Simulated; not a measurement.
CoSn$_{2}$: several calculations on one system

**1. Relaxation**

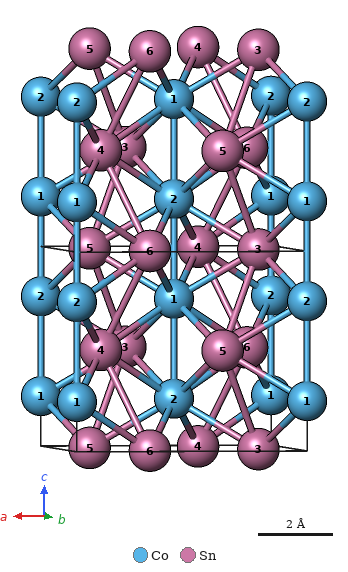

Solid CoSn$_{2}$ (set up in I4/mcm), before the relaxation. A ball-and-stick model of the conventional cell (2 times the calculation's cell), repeated 1 × 1 × 2 with one cell outlined, seen from a free direction. Lengths and directions refer to the drawn axes.

Case: the database's cell, atoms relaxed.

The calculation used DFT PBEsol, scalar-relativistic, plane waves, PAW.

The input:
```yaml
crystal:
  lattice:
    - [-3.1825, 3.1825, 2.7285]
    - [3.1825, -3.1825, 2.7285]
    - [3.1825, 3.1825, -2.7285]
  atoms:
    - { symbol: Co, position: [0.25, 0.25, 0.0] }
    - { symbol: Co, position: [0.75, 0.75, 0.0] }
    - { symbol: Sn, position: [0.658, 0.158, 0.816] }
    - { symbol: Sn, position: [0.158, 0.342, 0.5] }
    - { symbol: Sn, position: [0.342, 0.842, 0.184] }
    - { symbol: Sn, position: [0.842, 0.658, 0.5] }
basis:
  ecutwfc: 420
kpoints:
  mp_grid: { grid: [8, 8, 8] }
hamiltonian:
  xc: pbesol
scf:
  occupations: { method: gaussian, width: 0.1 }
output:
  forces: true
  stress: true
  eigenvalues: true
  write_density: true
  write_potential: true
  elf: true
  volumetric_format: npy
relax:
  adjacent_minimum: "off"
  f_tol: 0.01
  max_steps: 40
```

Command:
```bash
dft run input.yaml --threads 1 --pin off --max-ram 2560MiB --backend cpu --events-out ev --progress --plain --runs-dir out
```

> Predict the outcome.

The largest moves, 0.079 Å, are those of Sn3, Sn4, Sn5 and Sn6. Sn4 goes along [−1 1 0]. Co stays in place. The cell doesn't change. Some distances before and after: Sn3–Sn5 2.844 → 3.003 Å, Sn3–Sn5 (another image) 3.192 → 3.112 Å, Co1–Sn3 2.759 → 2.736 Å. The space group stays I4/mcm (No. 140). After 1 accepted move (2 points after the start) the energy has fallen by 21.3 meV per atom. Largest force component: 0.62 eV/Å at the start, 0.0056 eV/Å at the end. The line search rejected the trial step at point 1 of the run, counted from 0. Cost: 48 s on 1 thread of Intel(R) Xeon(R) 6975P-C (Granite Rapids), with other jobs on the host, peak memory 0.58 GiB.

The end point in the same view:

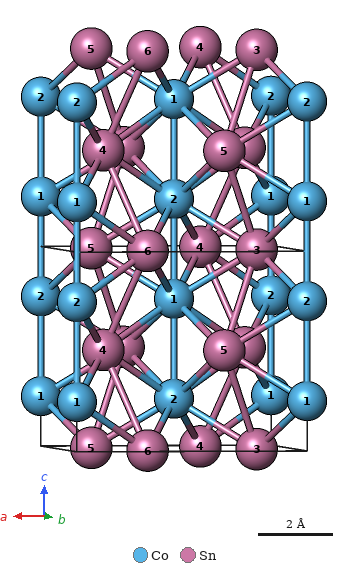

**2. Relaxation**

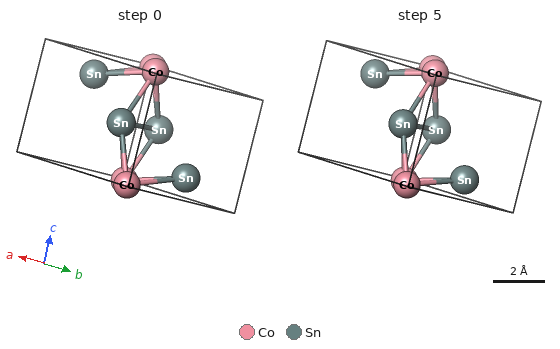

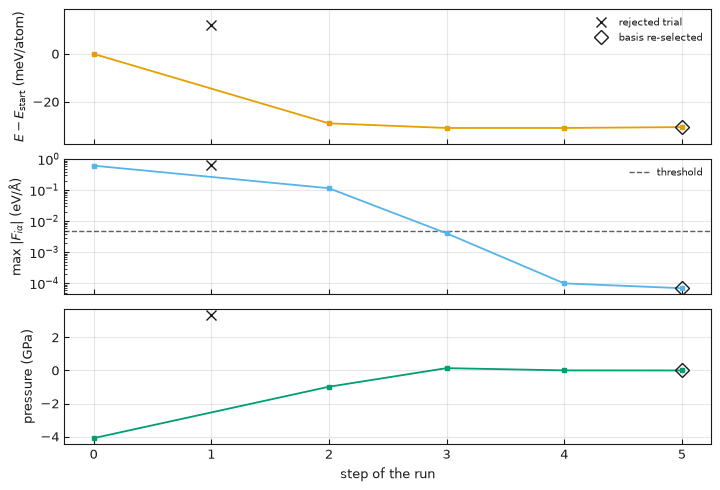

First and last geometry of a relaxation of a crystal of CoSn₂ (set up in I4/mcm), with the history of the run. A ball-and-stick model of the cell of the calculation, seen from a free direction.

All numbers below come from DFT PBEsol, scalar-relativistic, plane waves, PAW. (plane-wave cutoff 420 eV; k-point mesh 8 × 8 × 8; occupations gaussian; smearing width 0.1 eV; no spin polarisation; cell and atoms relaxed; force threshold 0.005 eV/Å; at most 80 steps)

Question: Did the run converge, and what did it change?

Answer: It converged. The energy falls by 30.5 meV per atom in 3 accepted moves (5 points after the start). Largest force component: 0.62 eV/Å at the start, under 0.0001 eV/Å at the end. The pressure goes from −4.09 to 0.00 GPa. The line search rejected the trial step at point 1 of the run, counted from 0. At 1 point the geometry stayed and the basis and grid were re-selected for the new cell (energy shift of 0.4 meV per atom at most each time). The largest moves relative to the cell, 0.074 Å, are those of Sn atoms. Co stays in place. The drawn cell changes as follows: a = b = c 5.263 → 5.196 Å (−1.3 %), γ 117.5° → 117.4°; the volume changes by −3.7 %. Near-neighbour distances that change, for instance: Sn–Sn 3.192 → 3.081 Å, Sn–Sn 2.844 → 2.954 Å, Co–Sn 2.759 → 2.702 Å, Co–Co 2.729 → 2.699 Å. The space group stays I4/mcm (No. 140). The run took 95 s on 1 thread of Intel(R) Xeon(R) 6975P-C (Granite Rapids) (shared host), peak memory 0.6 GiB.

**3. A change**

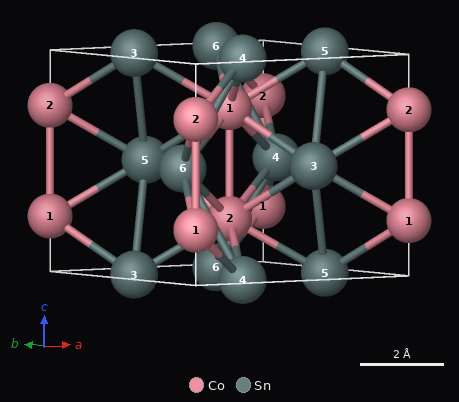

This is solid CoSn₂ (set up in I4/mcm). The picture is a ball-and-stick view of the conventional cell (2 times the calculation's cell), seen from a free direction. Lengths and directions refer to the drawn axes.

Computed with an electronic-structure code, DFT PBEsol, scalar-relativistic, plane waves, PAW. Set-up: plane-wave cutoff 420 eV; k-point mesh 8 × 8 × 8; occupations gaussian; smearing width 0.1 eV; no spin polarisation.

Change: The volume is changed by −9.0 %. The cell's shape and the atoms are relaxed at that volume.

What does the calculation give for the changed structure?

Cell: a = b 6.280 → 6.091 Å (−3.0 %), c 5.398 → 5.221 Å (−3.3 %). Volume −9.0 %. The largest moves relative to the cell, 0.008 Å, are those of Sn3, Sn4, Sn5 and Sn6. Sn3 goes along [−1 −1 0]. Co stays in place. Among the bonded contacts that change: Sn–Sn 2.954 → 2.849 Å, Sn–Sn 3.081 → 2.990 Å, Co–Co 2.699 → 2.611 Å, Co–Sn 2.702 → 2.621 Å. The space group stays I4/mcm (No. 140). It costs 64.1 meV per atom. Pressure: 0.0 GPa before, 14.2 GPa after.

Drawn alike, the variant:

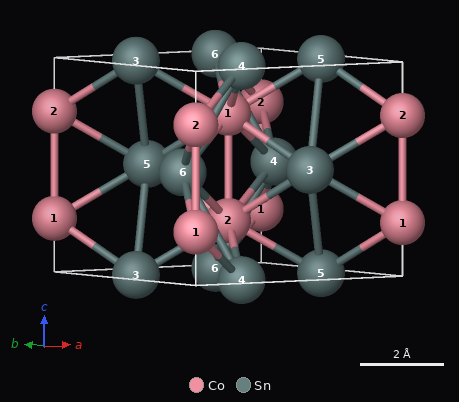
